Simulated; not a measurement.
**Single-point calculation, with input and output: Ti16NO32 (charge −1) (part 1 of 3)**

- system: Ti16NO32 (defect cell, 49 atoms in the cell, total charge −1)
- method: DFT PBE, scalar-relativistic, plane waves, PAW, spin-polarised

The structure derives from an entry of the Crystallography Open Database.

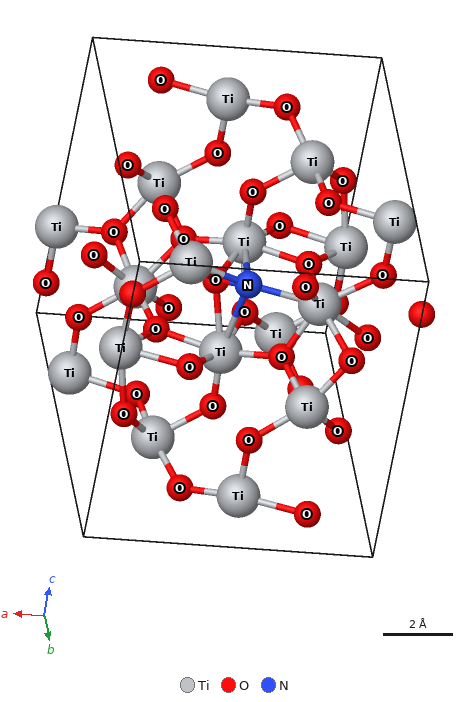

Figure 1. The input geometry (ball-and-stick view of the cell of the calculation, seen at an oblique angle). An atom can appear more than once, as a periodic image.

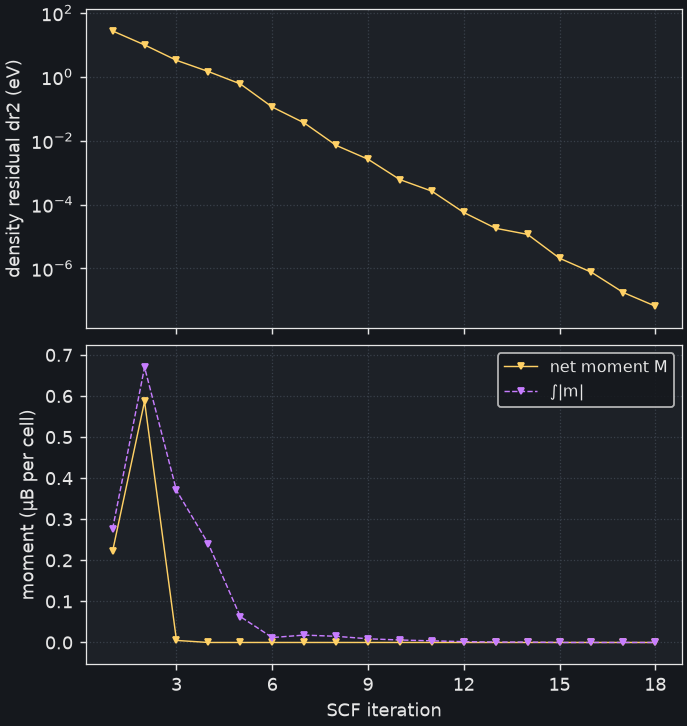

Figure 2. Convergence of the self-consistent field: density residual dr2 and magnetic moment against the SCF iteration. The residual falls at every step. The net moment goes from 0.2 to 0.0 μB per cell, and ∫|m| falls to zero.

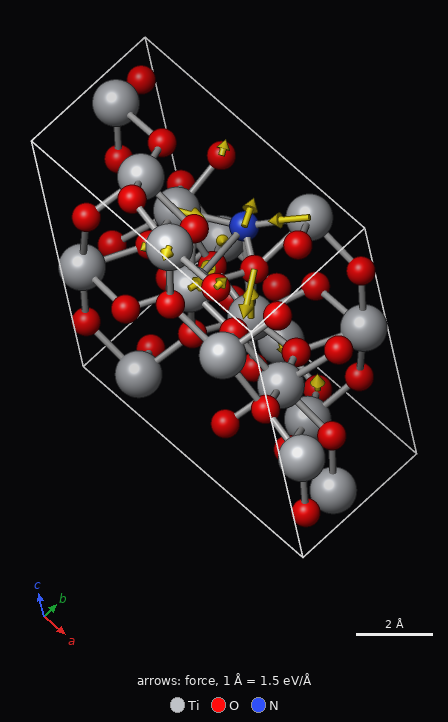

Figure 3. Forces on the atoms as yellow arrows (ball-and-stick view of the cell of the calculation, seen slightly off an axis); the smallest are left out. The largest act on O36 (2.11 eV/Å); Ti12 (1.87 eV/Å); Ti6 (1.58 eV/Å); N49 (1.36 eV/Å), among others. Atoms are counted from 1 in the order of the input and aren't labelled in the picture. The geometry is not a stationary point of this energy.

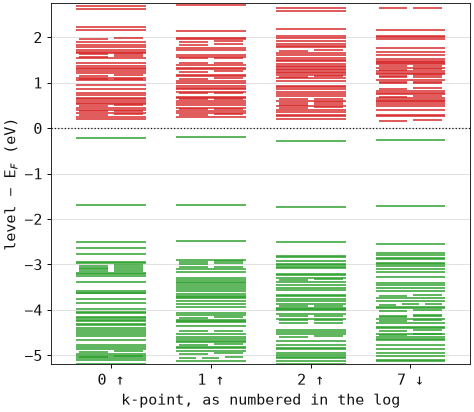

Figure 4. Kohn–Sham levels near the Fermi level (dotted) at the few k-points that the log prints; levels within 0.02 eV of each other stand side by side. Among these points the highest filled and lowest empty levels are 0.36 eV apart; the gap on the full mesh, 0.31 eV, has an edge at a point that isn't printed.

The input that produced these results follows, with the program's output.

### Input
```yaml
crystal:
  lattice:
    - [-4.515, 5.497, 4.939]
    - [4.515, -5.497, 4.939]
    - [4.515, 5.497, -4.939]
  atoms:
    - { symbol: Ti, position: [0.2072323011, 0.1250326095, 0.083486819] }
    - { symbol: Ti, position: [0.7155103512, 0.6292956085, 0.0807705678] }
    - { symbol: Ti, position: [0.7107626698, 0.1237238858, 0.5939128346] }
    - { symbol: Ti, position: [0.2408616749, 0.6339683826, 0.6035398156], spin: 0.2 }
    - { symbol: Ti, position: [0.0284171197, 0.121257552, 0.4089603284] }
    - { symbol: Ti, position: [0.5382612518, 0.6139926075, 0.3915463245] }
    - { symbol: Ti, position: [0.538559599, 0.1373673202, 0.9219588963] }
    - { symbol: Ti, position: [0.039426821, 0.6279905519, 0.9122238383] }
    - { symbol: Ti, position: [0.801236454, 0.3817298469, 0.4201426413] }
    - { symbol: Ti, position: [0.2835895031, 0.8587012289, 0.4098500463] }
    - { symbol: Ti, position: [0.282385628, 0.375487168, 0.9062024598] }
    - { symbol: Ti, position: [0.7881080776, 0.8866383868, 0.920019988], spin: 0.2 }
    - { symbol: Ti, position: [0.9641729952, 0.3789738703, 0.0930905572] }
    - { symbol: Ti, position: [0.4644927445, 0.8875579208, 0.0968324692] }
    - { symbol: Ti, position: [0.4455022546, 0.333365477, 0.5691444053] }
    - { symbol: Ti, position: [0.9636550364, 0.872623167, 0.5855913953] }
    - { symbol: O, position: [0.3970835715, 0.3413764721, 0.3241077651] }
    - { symbol: O, position: [0.8978315158, 0.8431490611, 0.3270439617] }
    - { symbol: O, position: [0.9003574736, 0.3476192599, 0.8268865067] }
    - { symbol: O, position: [0.3772247875, 0.8754933748, 0.8521014417], spin: 0.2 }
    - { symbol: O, position: [0.0128319787, 0.0801322658, 0.1730592394] }
    - { symbol: O, position: [0.5162730421, 0.5775161715, 0.1671854381] }
    - { symbol: O, position: [0.5170251691, 0.0764279117, 0.6778703914] }
    - { symbol: O, position: [0.0247674344, 0.5747254494, 0.6760683594] }
    - { symbol: O, position: [0.8454723304, 0.1732747769, 0.4462545259] }
    - { symbol: O, position: [0.3448958463, 0.6672511879, 0.4318966213] }
    - { symbol: O, position: [0.3484356189, 0.1892010137, 0.9495158289] }
    - { symbol: O, position: [0.8482004169, 0.680206127, 0.9434615497] }
    - { symbol: O, position: [0.7331844452, 0.4147814952, 0.0622083244] }
    - { symbol: O, position: [0.2242123974, 0.910937586, 0.0670716069] }
    - { symbol: O, position: [0.229316663, 0.392831946, 0.5528816937] }
    - { symbol: O, position: [0.7241119914, 0.8982094446, 0.5557823148] }
    - { symbol: O, position: [0.6047970526, 0.1647240014, 0.182358478] }
    - { symbol: O, position: [0.0959025775, 0.6562605372, 0.1723238161] }
    - { symbol: O, position: [0.0939511916, 0.1520905171, 0.6712175809] }
    - { symbol: O, position: [0.6096227111, 0.6275079924, 0.6576451535], spin: 0.11 }
    - { symbol: O, position: [0.9886838441, 0.4287696158, 0.3331395801] }
    - { symbol: O, position: [0.4789538256, 0.9266196138, 0.3297002286] }
    - { symbol: O, position: [0.4793759425, 0.4234518876, 0.821871278] }
    - { symbol: O, position: [0.9786702168, 0.9282177022, 0.8253751869] }
    - { symbol: O, position: [0.1504240856, 0.3297566142, 0.0544896674] }
    - { symbol: O, position: [0.6522949938, 0.8332131027, 0.0679147324] }
    - { symbol: O, position: [0.6506035346, 0.3208703911, 0.555458278] }
    - { symbol: O, position: [0.1515406112, 0.8218255837, 0.5575216711] }
    - { symbol: O, position: [0.2554195216, 0.0775277408, 0.4350073239] }
    - { symbol: O, position: [0.7671489076, 0.5923857672, 0.4396927903] }
    - { symbol: O, position: [0.7714653155, 0.1110705998, 0.9522892526] }
    - { symbol: O, position: [0.2707816356, 0.6019926134, 0.9441600766] }
    - { symbol: "N", position: [0.5278388079, 0.7311425267, 0.7322147601], spin: 0.34 }
magnetization:
  spin_polarized: true
total_charge: -1
basis:
  ecutwfc: 420
  fft_grid_basis: typed
kpoints:
  mp_grid: { grid: [2, 2, 2] }
hamiltonian:
  xc: pbe
  pseudopotentials: { kind: paw }
scf:
  occupations: { method: gaussian, width: 0.05 }
output:
  forces: true
  stress: false
  eigenvalues: true
  bader: true
  write_density: true
  volumetric_format: npy
  populations: true
```

Run as:
```bash
dft run input.yaml --threads 4 --pin off --max-ram 10240MiB --backend cpu --events-out ev --progress --plain --runs-dir out
```

### Output
```
Engine: dft, aarch64-unknown-linux-gnu
Pseudopotentials: kind: paw
Pseudopotential: Ti, paw, valence charge 12, recommended cutoff 420 eV (normal), Ti.paw
Pseudopotential: O, paw, valence charge 6, recommended cutoff 420 eV (normal), O.paw
Pseudopotential: N, paw, valence charge 5, recommended cutoff 420 eV (normal), N.paw
Functional definition: PBE
  parameter kappa = 0.804
  parameter beta = 0.06672455060314922
  exchange = pbe_x(kappa = kappa, mu = beta*pi^2/3)
  correlation = pbe_c(beta = beta)
Crystal: 49 atoms, lattice volume = 490.323 Å³
Basis set: ecut = 420 eV, 9621 PW (Γ), exchange–correlation on 120×120×120 points (8 copies of the dense FFT grid, shifted against one another)
Bands: 245, of which v1, the nominal top of the filled ones, is band 195 counted from 1 (194 counted from 0)
Symmetry: 1 space group operations
Space group: P1 (ITA 1), of the structure as read, at distance tolerance 7.9e-5 Å
Magnetic group: BNS 1.1 (UNI 1), of the structure as read, at distance tolerance 7.9e-5 Å
k-points: 8
Non-local potential: Ti, projectors of the file, l = 0: 3, l = 1: 2, l = 2: 3, l = 3: 1
Non-local potential: O, projectors of the file, l = 0: 2, l = 1: 2, l = 2: 1
Non-local potential: N, projectors of the file, l = 0: 2, l = 1: 2, l = 2: 1
PAW form: soft (Blöchl's): semilocal exchange-correlation on the pseudo side does not see the compensation charge
PAW one-centre angular grid: Ti, 590 points (default); XC on 64 Gauss nodes
PAW one-centre angular grid: O, 110 points (default); XC on 64 Gauss nodes
PAW one-centre angular grid: N, 110 points (default); XC on 64 Gauss nodes
Initial density: superposition of atomic densities (chi_scale 0.1, normalization cell, long waves kept (reshape's long-wave potential 0.05 eV rms))
Starting moments: Σ|m| = 1.05 μB on 5 of 49 sites
Initial wavefunctions: pseudopotential atomic-orbital guess
Functional: x = pbe(κ = 0.804, μ = 0.2195149727645171), c = pbe(β = 0.06672455060314922)
```

Time and hardware: the run behind this (49 atoms in its input) took 6.4 min of wall time on 4 threads of Arm Neoverse N1, with a peak memory of 3.3 GiB. The host was shared with other jobs. The program was a development build.
